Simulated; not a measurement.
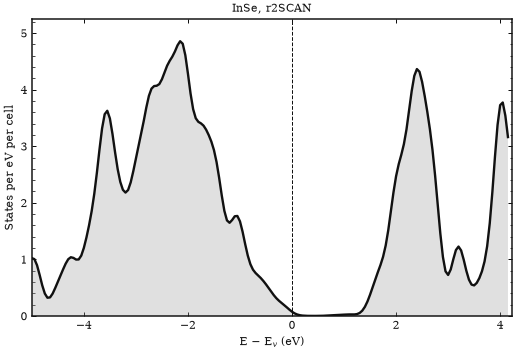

Density of states. Energies are counted from the top of the valence band. The curve is built from the levels of the k mesh with Gaussians 0.3 eV wide, which also blur the band edges.

System: InSe, space group R3m (No. 160), 4 atoms in the cell.

Method: DFT, r2SCAN, plane waves, PAW, no spin polarisation, 8×8×8 k mesh.

Metal or insulator, going by the density of states?

There is a gap; over the k points computed it is 0.82 eV (direct among those points).

Where is the tallest peak of the filled states in the window?

Within the window shown, the tallest peak of the filled states lies 2.1 eV under the valence-band top, at about 4.9 states per eV and cell.

Time and hardware: the r2SCAN single point behind this (4 atoms in its input) took 7 s on 4 threads of AMD EPYC 9R45 (Zen 5). The host was shared with other jobs. The program was a development build.
